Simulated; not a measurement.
## Band-structure calculation, with input and output: TaNO (part 1 of 2)

TaNO (12 atoms in the cell), computed with DFT, HSE06, plane waves, PAW, no spin polarisation (unnamed code).

The structure derives from an entry of the Crystallography Open Database. The geometry comes from this level: r2SCAN. Figures and captions count atoms from 1; the log counts them from 0 in places.

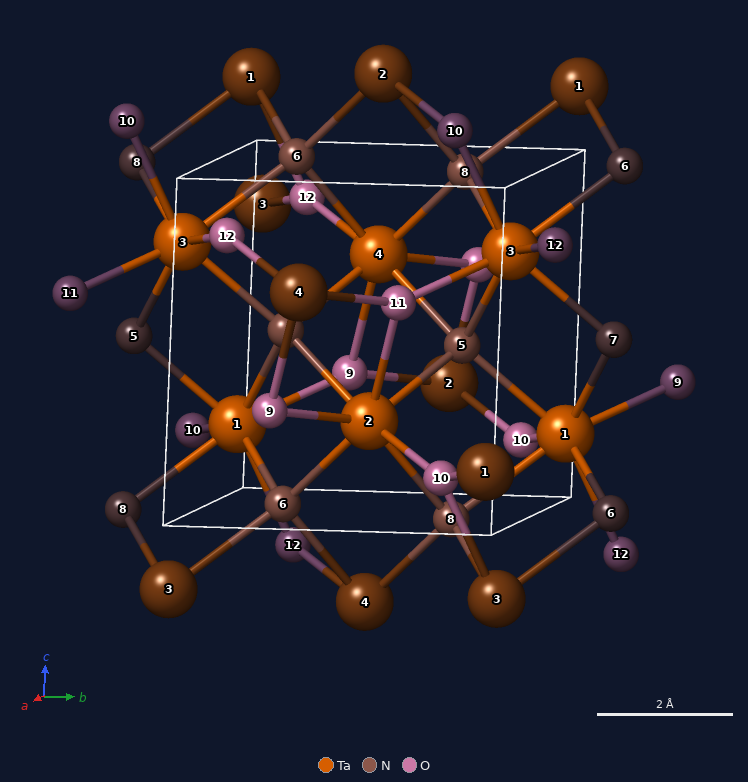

*The structure as given in the input (ball-and-stick view of the cell of the calculation, seen slightly off an axis; neighbours outside the cell are drawn fainter; atoms are numbered from 1 in the order of the input).*

Near neighbours in the crystal (not all of them lie inside the picture): Ta has 4 N at 2.05 to 2.17 Å and 3 O at 2.01 to 2.16 Å; N has 4 Ta at 2.05 to 2.17 Å; O has 3 Ta at 2.01 to 2.16 Å.

Input file
```yaml
crystal:
  lattice:
    - [4.9714051431, 0.0, 0.0064891325]
    - [0.0, 5.0346661768, 0.0]
    - [-0.8751217522, 0.0, 5.1117470198]
  atoms:
    - { symbol: Ta, position: [0.2930376212, 0.0452899557, 0.2160869285] }
    - { symbol: Ta, position: [0.7069623788, 0.5452899557, 0.2839130715] }
    - { symbol: Ta, position: [0.7069623788, 0.9547100443, 0.7839130715] }
    - { symbol: Ta, position: [0.2930376212, 0.4547100443, 0.7160869285] }
    - { symbol: "N", position: [0.4443312091, 0.7559891887, 0.4788860737] }
    - { symbol: "N", position: [0.5556687909, 0.2559891887, 0.0211139263] }
    - { symbol: "N", position: [0.5556687909, 0.2440108113, 0.5211139263] }
    - { symbol: "N", position: [0.4443312091, 0.7440108113, 0.9788860737] }
    - { symbol: O, position: [0.0621417316, 0.325771391, 0.3469413659] }
    - { symbol: O, position: [0.9378582684, 0.825771391, 0.1530586341] }
    - { symbol: O, position: [0.9378582684, 0.674228609, 0.6530586341] }
    - { symbol: O, position: [0.0621417316, 0.174228609, 0.8469413659] }
kpoints:
  mp_grid: { grid: [4, 4, 4] }
  band_path:
    path:
      - [0.0, 0.0, 0.0]
      - [0.0, 0.5, 0.0]
      - [0.0, 0.5, 0.5]
      - [0.0, 0.0, 0.5]
      - [-0.5, 0.0, 0.5]
      - [-0.5, 0.5, 0.5]
      - [-0.5, 0.5, 0.0]
      - [-0.5, 0.0, 0.0]
      - [0.0, 0.333333, 0.0]
    npoints: 1
hamiltonian:
  xc: hse06
scf:
  occupations: { method: fixed }
  n_extra_bands: 7
output:
  forces: true
  stress: true
  eigenvalues: true
  write_density: true
  write_potential: true
  elf: true
  volumetric_format: npy
```

Launch command:
```bash
dft run input.yaml --threads 4 --pin off --max-ram 7372MiB --backend cpu --events-out ev --progress --plain --runs-dir out
```

What the program printed
```
Warning: output.stress: scf.convergence.dr2_threshold = 1e-7 eV (the SCF's general default) is looser than the 1.2e-9 eV advised for a printed stress (1e-10 eV for each atom of the cell: 12). What an SCF threshold leaves in a stress goes as its square root, and in the free energy as the threshold itself, and one threshold admits the most on a small cell: of the crystals measured, under no hybrid functional and no lock of the moments, on runs that ended without the residual-converged pass, on stresses that held no estimate of that error, the worst erred by over 100 MPa in a component at 1e-7 eV an atom and by under 5 at 1e-10. Set scf.convergence.dr2_threshold to 1.2e-9 eV or tighter. The threshold is an SCF's pass mark: one that does not reach it within its budget of iterations ends unconverged, or closes short of it on a stop that the run arms, and scf.convergence.dr2_threshold's page says what that costs each kind of run
Warning: output.stress: scf.exx.energy_threshold = 1e-6 eV is looser than the 1.2e-7 eV advised for a stress under a hybrid functional (1e-8 eV for each atom of the cell: 12). Every SCF of the exchange loop can meet its threshold on dr2 while the loop round them stops early: no threshold on dr2 bounds what that leaves in the stress. Set scf.exx.energy_threshold to 1.2e-7 eV or tighter. The threshold is the loop's pass mark: a loop that does not reach it within its budget of cycles ends unconverged, and scf.exx.energy_threshold's page has the law
scf.n_extra_bands = 7 over 48 filled bands (N_el = 96.0): the run solves 55 bands
Engine: dft, x86_64-unknown-linux-gnu
Pseudopotentials: kind: paw
Pseudopotential: Ta, paw, valence charge 13, recommended cutoff 420 eV (normal), Ta.paw
Pseudopotential: N, paw, valence charge 5, recommended cutoff 420 eV (normal), N.paw
Pseudopotential: O, paw, valence charge 6, recommended cutoff 420 eV (normal), O.paw
Functional definition: HSE06
  parameter a = 0.25
  parameter omega = 0.11/bohr
  exchange = pbe_x - a*pbe_x_sr(omega) + a*exact_x_sr(omega)
  correlation = pbe_c
davidson cushion auto → on  (no smearing: the cushion is to keep the highest requested band from converging to the state above it; pin scf.eigensolver.cushion to override)
Crystal: 12 atoms, lattice volume = 127.972 Å³
Basis set: ecut = 420 eV, 2495 PW (Γ), exchange–correlation on 72×72×72 points (8 copies of the dense FFT grid, shifted against one another)
Bands: 55, of which v1, the nominal top of the filled ones, is band 48 counted from 1 (47 counted from 0)
Symmetry: 4 space group operations
Space group: P21/c (ITA 14), of the structure as read, at distance tolerance 5.0e-5 Å
k-points: 30 of 64
Non-local potential: Ta, projectors of the file, l = 0: 3, l = 1: 2, l = 2: 2, l = 3: 1
Non-local potential: N, projectors of the file, l = 0: 2, l = 1: 2, l = 2: 1
Non-local potential: O, projectors of the file, l = 0: 2, l = 1: 2, l = 2: 1
PAW form: soft (Blöchl's): semilocal exchange-correlation on the pseudo side does not see the compensation charge
PAW frozen core: Ta, regenerated for the run's functional, and the local potential with it (the file was generated under x = pbe(κ = 0.804, μ = 0.2195149727645171), c = pbe(β = 0.06672455060314922))
PAW frozen core: N, regenerated for the run's functional, and the local potential with it (the file was generated under x = pbe(κ = 0.804, μ = 0.2195149727645171), c = pbe(β = 0.06672455060314922))
PAW frozen core: O, regenerated for the run's functional, and the local potential with it (the file was generated under x = pbe(κ = 0.804, μ = 0.2195149727645171), c = pbe(β = 0.06672455060314922))
PAW one-centre angular grid: Ta, 590 points (default); XC on 64 Gauss nodes
PAW one-centre angular grid: N, 110 points (default); XC on 64 Gauss nodes
PAW one-centre angular grid: O, 110 points (default); XC on 96 Gauss nodes
Initial density: superposition of atomic densities (neutral atoms: chi_scale 0, normalization atom), corrected by the library's trained network
Initial wavefunctions: pseudopotential atomic-orbital guess
Functional: x = pbe(κ = 0.804, μ = 0.2195149727645171), c = pbe(β = 0.06672455060314922), warm-up for x = pbe(κ = 0.804, μ = 0.2195149727645171) + 0.25 (exact − pbe) at short range (hse, ω = 0.20786987370883472 Å⁻¹), c = pbe(β = 0.06672455060314922); HSE06 as pw.x's `hse` composes it (authors' and Libxc's form: `xc: wpbeh`)
SCF iter   1: F=—  HF=-43547.769029 eV  |F-HF|=—  |Δ(HF+E_count)|=         —  Δρ=6.80e-3  dr2=5.23e-2  ethr=1.77e-3  ⟨swp⟩=5.4  Hψ=7284  notcnv=0
preconditioner: auto → none  [insulator: Δε(μ)=2.073 eV  Ē_g=9.960 eV  n_scr=34 (ndim 8)  ℏωp=26.3 eV  f_vac=0.013]
SCF iter   2: F=—  HF=-43547.775447 eV  |F-HF|=—  |Δ(HF+E_count)|=   6.42e-3  Δρ=5.65e-3  dr2=3.82e-2  ethr=5.45e-5  ⟨swp⟩=4.0  Hψ=5290  notcnv=0
iter 3 solved again at ethr=1.41e-6 eV; its pass at ethr=3.98e-5 eV (dr2=1.35e-3 eV) is discarded
SCF iter   3: F=—  HF=-43547.768172 eV  |F-HF|=—  |Δ(HF+E_count)|=   7.28e-3  Δρ=1.86e-3  dr2=1.41e-3  ethr=1.41e-6  ⟨swp⟩=3.0  Hψ=8301  notcnv=0
SCF iter   4: F=—  HF=-43547.769991 eV  |F-HF|=—  |Δ(HF+E_count)|=   1.82e-3  Δρ=8.11e-4  dr2=6.95e-4  ethr=1.41e-6  ⟨swp⟩=3.3  Hψ=4621  notcnv=0
SCF iter   5: F=-43547.770021 eV  HF=-43547.769980 eV  |F-HF|=4.10e-5  |Δ(HF+E_count)|=   1.08e-5  Δρ=2.96e-4  dr2=4.61e-5  ethr=7.24e-7  ⟨swp⟩=3.0  Hψ=4299  notcnv=0
SCF 1 stopped early in 5 iterations: F = -43547.770021 eV  dr2 = 4.61e-5
  greatest PAW one-centre occupation: 0.998 electrons in one spin orbital (limit 2), on the Ta atom at site 3 (counted from 0), in its partial waves of l = 0
Initial density: handed on by an earlier stage of this run
Initial wavefunctions: those handed on with the density
Functional: x = pbe(κ = 0.804, μ = 0.2195149727645171) + 0.25 (exact − pbe) at short range (hse, ω = 0.20786987370883472 Å⁻¹), c = pbe(β = 0.06672455060314922); HSE06 as pw.x's `hse` composes it (authors' and Libxc's form: `xc: wpbeh`)
Exchange kernel: α = 0.2500, screened, ω = 0.2079 Å⁻¹, Wigner–Seitz truncation, v(0) = 1045.5151 eV·Å³, q-mesh 4×4×4, nearest image of the exchange supercell L = 19.89 Å, pair-density grid 30×30×32, without the augmentation charges, whose exchange is taken in its separable form by FFT convolution over the k-point mesh (sized by the pseudopotential files, 36×36×36 at the most), smooth part of the exact exchange by density-matrix convolution
Frozen-core exchange: fock
SCF iter   1: F=—  HF=-43549.436482 eV  |F-HF|=—  |Δ(HF+E_count)|=         —  Δρ=1.32e-2  dr2=3.37e-1  ethr=4.81e-7  ⟨swp⟩=7.6  Hψ=10348  notcnv=0
preconditioner: auto → none  [insulator: Δε(μ)=3.296 eV  Ē_g=12.000 eV  n_scr=34 (ndim 8)  ℏωp=26.3 eV  f_vac=0.012]
SCF iter   2: F=—  HF=-43549.343935 eV  |F-HF|=—  |Δ(HF+E_count)|=   9.25e-2  Δρ=9.91e-3  dr2=1.04e-1  ethr=4.81e-7  ⟨swp⟩=6.1  Hψ=8763  notcnv=0
SCF iter   3: F=—  HF=-43549.322634 eV  |F-HF|=—  |Δ(HF+E_count)|=   2.13e-2  Δρ=2.70e-3  dr2=1.19e-2  ethr=4.81e-7  ⟨swp⟩=5.0  Hψ=7210  notcnv=0
SCF iter   4: F=—  HF=-43549.375420 eV  |F-HF|=—  |Δ(HF+E_count)|=   5.28e-2  Δρ=2.56e-3  dr2=1.05e-2  ethr=4.81e-7  ⟨swp⟩=5.0  Hψ=6719  notcnv=0
SCF iter   5: F=—  HF=-43549.372396 eV  |F-HF|=—  |Δ(HF+E_count)|=   3.02e-3  Δρ=7.99e-4  dr2=9.98e-4  ethr=4.81e-7  ⟨swp⟩=4.1  Hψ=6131  notcnv=0
SCF iter   6: F=—  HF=-43549.372198 eV  |F-HF|=—  |Δ(HF+E_count)|=   1.98e-4  Δρ=3.05e-4  dr2=1.44e-4  ethr=4.81e-7  ⟨swp⟩=3.5  Hψ=4576  notcnv=0
SCF iter   7: F=—  HF=-43549.373211 eV  |F-HF|=—  |Δ(HF+E_count)|=   1.01e-3  Δρ=3.02e-4  dr2=1.28e-4  ethr=5.75e-8  ⟨swp⟩=4.9  Hψ=5735  notcnv=0
SCF iter   8: F=-43549.373174 eV  HF=-43549.373176 eV  |F-HF|=2.55e-6  |Δ(HF+E_count)|=   3.46e-5  Δρ=5.32e-5  dr2=4.86e-6  ethr=5.75e-8  ⟨swp⟩=3.0  Hψ=4601  notcnv=0
SCF 2 stopped early in 8 iterations: F = -43549.373174 eV  dr2 = 4.86e-6
  Residual-converged pass: ⟨swp⟩=4.1  Hψ=5662  notcnv=0  max |occ|·‖R‖ = 6.6e-6 eV (tolerance 6.7e-6 eV)  dr2=4.75e-6  dr2_onsite=2.32e-7  max |Δocc| = 0.0e0
  greatest PAW one-centre occupation: 0.997 electrons in one spin orbital (limit 2), on the Ta atom at site 3 (counted from 0), in its partial waves of l = 0
hybrid outer 1: dexx = +6.060e-2 eV, tail = 7.24e-5 eV
Exchange kernel: α = 0.2500, screened, ω = 0.2079 Å⁻¹, Wigner–Seitz truncation, v(0) = 1045.5151 eV·Å³, q-mesh 4×4×4, nearest image of the exchange supercell L = 19.89 Å, pair-density grid 30×30×32, without the augmentation charges, whose exchange is taken in its separable form by FFT convolution over the k-point mesh (sized by the pseudopotential files, 36×36×36 at the most), smooth part of the exact exchange by density-matrix convolution
Frozen-core exchange: fock
SCF iter   1: F=—  HF=-43549.372260 eV  |F-HF|=—  |Δ(HF+E_count)|=         —  Δρ=5.38e-5  dr2=2.76e-6  ethr=3.77e-7  ⟨swp⟩=3.9  Hψ=3961  notcnv=0
preconditioner: auto → none  [insulator: Δε(μ)=3.150 eV  Ē_g=11.807 eV  n_scr=34 (ndim 8)  ℏωp=26.3 eV  f_vac=0.014]
SCF iter   2: F=—  HF=-43549.372260 eV  |F-HF|=—  |Δ(HF+E_count)|=   5.90e-8  Δρ=2.45e-5  dr2=4.54e-7  ethr=2.02e-9  ⟨swp⟩=4.6  Hψ=5818  notcnv=0
SCF iter   3: F=—  HF=-43549.372261 eV  |F-HF|=—  |Δ(HF+E_count)|=   1.69e-6  Δρ=1.22e-5  dr2=1.58e-7  ethr=2.36e-10  ⟨swp⟩=5.8  Hψ=5935  notcnv=0
SCF iter   4: F=—  HF=-43549.372261 eV  |F-HF|=—  |Δ(HF+E_count)|=   4.91e-8  Δρ=1.63e-6  dr2=7.85e-9  ethr=1.53e-10  ⟨swp⟩=3.0  Hψ=4558  notcnv=0
SCF iter   5: F=-43549.372261 eV  HF=-43549.372261 eV  |F-HF|=1.83e-9  |Δ(HF+E_count)|=   6.35e-8  Δρ=1.62e-6  dr2=3.18e-9  ethr=2.86e-12 (applied; sched 1.52e-12)  ⟨swp⟩=6.9  Hψ=6509  notcnv=0
SCF 3 converged in 5 iterations: F = -43549.372261 eV  dr2 = 3.18e-9
  Residual-converged pass: ⟨swp⟩=2.0  Hψ=3381  notcnv=0  max |occ|·‖R‖ = 9.7e-7 eV (tolerance 1.1e-6 eV)  dr2=3.18e-9  dr2_onsite=9.98e-11  max |Δocc| = 0.0e0
  greatest PAW one-centre occupation: 0.997 electrons in one spin orbital (limit 2), on the Ta atom at site 2 (counted from 0), in its partial waves of l = 0
```

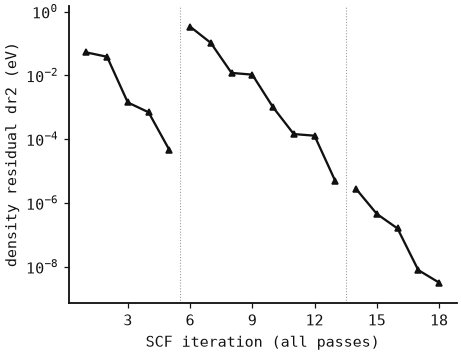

*Convergence of the self-consistent field: density residual dr2 against the SCF iteration. The run starts with a semilocal functional; after that each stretch between dotted lines is one SCF of the hybrid functional between two exact rebuilds of the exchange operator by the outer loop. Early passes are stopped at a loose threshold.*

The passes take 5, 8 and 5 iterations.

```
hybrid outer 2: dexx = +2.403e-6 eV, tail = 2.22e-8 eV, Δε = 1.11e-3 eV (about 2.13e-5 eV left of the loop's levels), ΔF = 3.31e-3 eV/Å (tail 2.97e-4)
NSCF: frozen V_eff on 9 k-points
hybrid SCF converged: 2 outer / 13 inner (+5 warm-up), last move |dexx| = 2.40e-6 eV, tail = 2.22e-8 eV
Stability not checked: this state was not tested for a lower state beside it, because the functional holds exact exchange (a hybrid, or Hartree-Fock), whose exchange loop this test does not read (fock_operator; see scf.lower_state_search)
Free energy (F): -43549.372262 eV
Frozen-core exchange: fock
Harris-Foulkes:  -43549.372262 eV  (|F-HF|=1.83e-9)
Internal energy: -43549.372262 eV  (E = F + TS)
E sigma→0 (E₀):  -43549.372262 eV
Fermi energy:    12.719782 eV
--- Per-component energies (eV) ---
  E_band       = -665.247766
  E_kinetic    = 2685.885482
  E_local      = -4497.223707  (includes V_loc(G=0)·N_el)
  E_nonlocal   = 429.751338
  E_hartree    = 1537.367053
  E_xc         = -1128.164310
  E_vxc        = -1192.831610  (∫ρ·V_xc dr)
  E_exx        = -277.087529  (= α·E_x^exact, valence–valence)
  E_paw        = -34732.595456  (= ΣΔE_a)
  E_vpaw       = -611.398703  (= ΣTr[D̂ρ^β])
  E_aug_tail   = 0.010851  (compensation charges beyond the density's cutoff)
  E_ewald      = -7553.708815
  E_core_change = -13.607169  (= ΣΔE_core)
  E_smearing   = -0.000000  (= −TS)
  E_closure    = 0.000000  (closes the sum)
  Σ components = -43549.372262   (vs F -43549.372262, Δ=0.00e0)
--- Forces (eV/Å), atoms counted from 1 ---
  atom   1  Ta    -0.03727466     0.01992013    -0.06200239
  atom   2  Ta     0.03727466     0.01992013     0.06200239
  atom   3  Ta     0.03727466    -0.01992013     0.06200239
  atom   4  Ta    -0.03727466    -0.01992013    -0.06200239
  atom   5  N      0.10777113     0.00792486     0.01443515
  atom   6  N     -0.10777113     0.00792486    -0.01443515
  atom   7  N     -0.10777113    -0.00792486    -0.01443515
  atom   8  N      0.10777113    -0.00792486     0.01443515
  atom   9  O      0.05783916     0.00858020     0.05071864
  atom  10  O     -0.05783916     0.00858020    -0.05071864
  atom  11  O     -0.05783916    -0.00858020    -0.05071864
  atom  12  O      0.05783916    -0.00858020     0.05071864
  max |Σ_I F_I| component: 1.04e-17 eV/Å
--- Stress (GPa, compression-positive) ---
       -1.991510       0.000000      -0.193008
        0.000000      -2.013495       0.000000
       -0.193008       0.000000      -2.341171
  P = ⅓ Tr σ = -2.1154 GPa (-21.154 kbar)
--- Band table (eV; the first three rows and the last of 30) ---
```

Run time: the HSE06 single point behind this (12 atoms in its input) needed 78 s (wall time) on 4 threads of AMD EPYC 9R45 (Zen 5), with a peak memory of 4.1 GiB. The host was shared, and the unnamed code was a development build.
